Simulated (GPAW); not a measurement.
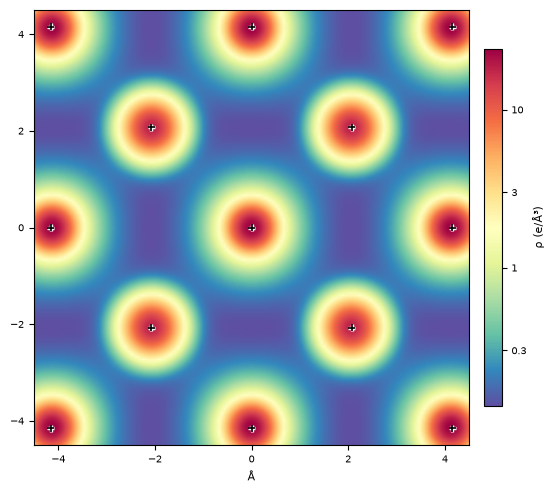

The valence charge density (pseudo) on a plane through atoms (crosses mark nuclei in the plane).

The calculation used Kohn-Sham DFT of a periodic cell, PBEsol, PAW data sets made by gpaw-setup for the functional (GPAW).

Candidates:
A. Ti₃Sn, a = 4.16 Å, b = 4.16 Å, c = 4.16 Å, α = 90.00°, β = 90.00°, γ = 90.00°. Space group Pm-3m; a cell that goes back to a database of computed crystals (as listed there, or changed since), not necessarily the ambient phase; computed pressure about −4 GPa in this cell.
B. AlNi₃, a = 5.60 Å, b = 5.60 Å, c = 5.60 Å, α = 90.00°, β = 90.00°, γ = 90.00°. Space group Fm-3m; a cell that goes back to a database of computed crystals (as listed there, or changed since), not necessarily the ambient phase; spin-polarised.
C. ZnCdTe, a = 7.22 Å, b = 7.31 Å, c = 6.86 Å, α = 90.00°, β = 116.99°, γ = 90.00°. Space group Cc; a cell that goes back to a database of computed crystals (as listed there, or changed since), not necessarily the ambient phase; computed pressure about −3 GPa in this cell.

Which system is this?

Answer. Candidate A: Ti₃Sn on the (010) plane of the conventional cell, which holds Sn and Ti. Ti–Sn (2.94 Å): ρ at the midpoint is about 0.22 e/Å³.

Time and hardware: 3 timed runs behind this (PBEsol single point; inputs of 4 to 6 atoms) took 62 s to 7.7 min of wall time each, on one thread of various AMD EPYC and Arm Neoverse processors. The hosts were shared with other jobs.
